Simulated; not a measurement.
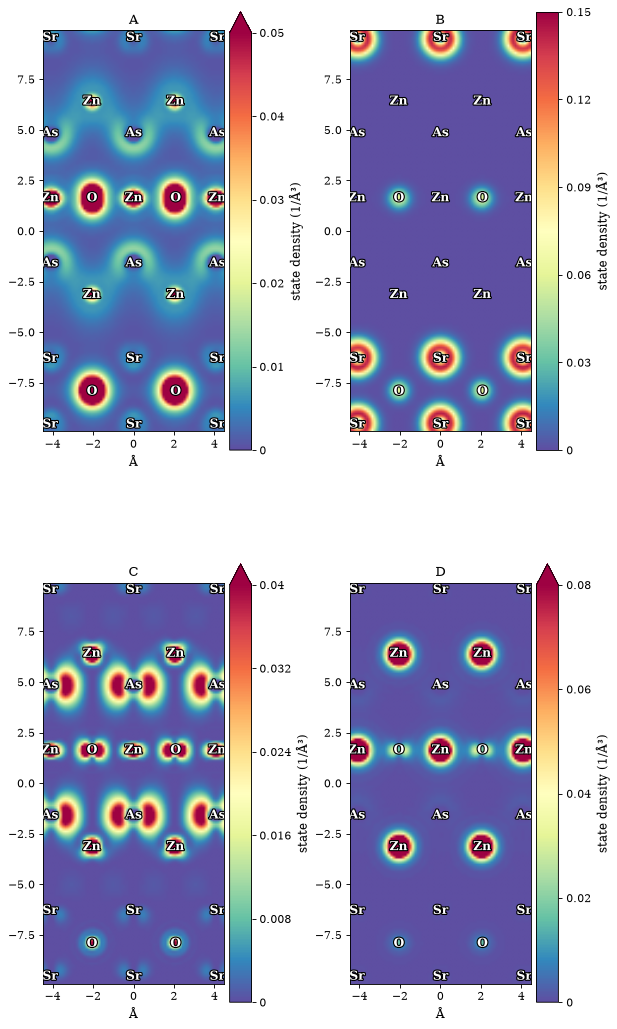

Sr₂Zn₃As₂O₂: densities of the states in four energy windows, on the (100) plane of the conventional cell.

Space group I4/mmm; not relaxed (largest force 0.3 eV/Å); the calculation finds a residual pressure of about −3 GPa at this fixed cell. The cell comes from a database of computed structures, not from a measurement.

These are results of an electronic-structure code, DFT r2SCAN, scalar-relativistic, plane waves, PAW, not measurements.

Core electrons are frozen (PAW), so the fields are smoothed inside the atomic spheres.

```xyz
18
Lattice="4.1319 0.0000 0.0000 0.0000 4.1319 0.0000 0.0000 0.0000 19.1197" Properties=species:S:1:pos:R:3 pbc="T T T"
Sr    0.0000    0.0000    7.9337
Sr    2.0660    2.0660   17.4936
Sr    2.0660    2.0660    1.6261
Sr    0.0000    0.0000   11.1860
Zn    0.0000    2.0660    4.7799
Zn    2.0660    0.0000   14.3398
Zn    2.0660    0.0000    4.7799
Zn    0.0000    2.0660   14.3398
Zn    0.0000    0.0000    0.0000
Zn    2.0660    2.0660    9.5598
As    0.0000    0.0000    3.2186
As    2.0660    2.0660   12.7785
As    2.0660    2.0660    6.3412
As    0.0000    0.0000   15.9011
O     0.0000    2.0660    0.0000
O     2.0660    0.0000    9.5598
O     2.0660    0.0000    0.0000
O     0.0000    2.0660    9.5598
```

The windows, about the valence-band maximum, are −17.6 to −16.5 eV, −7.7 to −5.1 eV, −5.1 to −2.6 eV and −0.6 to 0.0 eV. Which panel shows which?

Answer. Panel A: −5.1 to −2.6 eV, the middle third of the upper valence band, mainly O 2p (50 %), As 4p (30 %) and Zn 4s (10 %).
Panel B: −17.6 to −16.5 eV, a separate group of bands (semicore or deep states), mainly Sr 4p (90 %).
Panel C: −0.6 to 0.0 eV, the top of the valence band, mainly As 4p (85 %) and O 2p (10 %).
Panel D: −7.7 to −5.1 eV, the lower third of the upper valence band, mainly Zn 3d (90 %).
The characters are Löwdin shares on a minimal set of atomic orbitals.

Run time: 36 s on 2 threads of Arm Neoverse N1, with other jobs on the host, peak memory 0.88 GiB.
